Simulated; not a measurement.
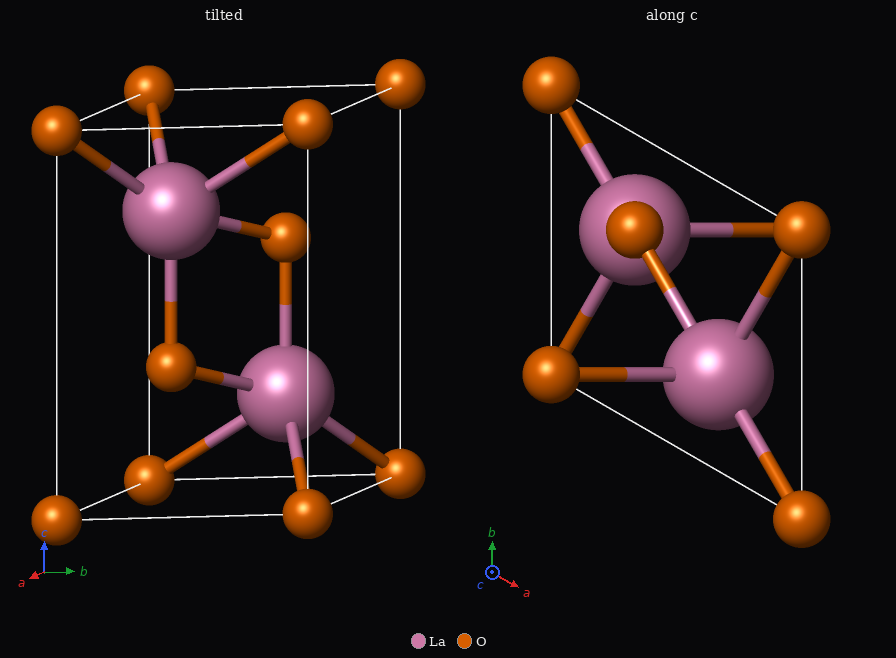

Crystal structure, ball-and-stick style, seen slightly off an axis and along the c axis. The frame is the conventional unit cell; atoms at its boundary are shown with their periodic copies.

La2O3, space group P-3m1 (No. 164), a = 3.935 Å, b = 3.935 Å, c = 6.126 Å, α = 90.00°, β = 90.00°, γ = 120.00°. The structure comes from a structure listed in the Materials Project. Earlier steps of the study may have refined or changed the cell and positions. A calculation with the program used it as input.

This one geometry was computed with an electronic-structure code (DFT, plane waves, PAW) at three levels of theory: r2SCAN, HSE06 and PBE. It was relaxed beforehand with r2SCAN.

Which level gives the highest pressure at this volume, and what does that say about its equilibrium volume?

Answer. Highest: PBE (1.3 GPa), which points to the largest equilibrium volume. Lowest, with the smallest volume: HSE06 (-1.2 GPa). Levels within 0.5 GPa of each other can't be told apart.

How does the band gap change with the level of theory?

Answer. PBE: a gap of 3.84 eV, indirect; r2SCAN: a gap of 4.23 eV, indirect; HSE06: a gap of 5.29 eV, indirect.

Collect the results in a table.

Answer.
| level | cutoff (eV) | k-mesh of the run's cell | gap (eV) | pressure (GPa) |
| --- | --- | --- | --- | --- |
| r2SCAN | 500 | 12×12×4 | 4.23 | 0.0 |
| HSE06 | 420 | 6×6×2 | 5.29 | -1.2 |
| PBE | 420 | 12×12×4 | 3.84 | 1.3 |

Gaps are taken on the k-mesh, the band path or extra points of each run.

Wall time of the runs with 5 atoms in the input: PBE single point, 7.4 s; r2SCAN single point, 17 s; HSE06 single point, 2.6 min. They ran on 4 threads of AMD EPYC (Zen 3). Launch command: `dft run input.yaml --threads 4 --pin off --max-ram 4608MiB --backend cpu --events-out ev --progress --plain --runs-dir out`. The times give a sense of scale, and aren't a controlled comparison. The hosts were shared, so the times are rough. The program was a development build.
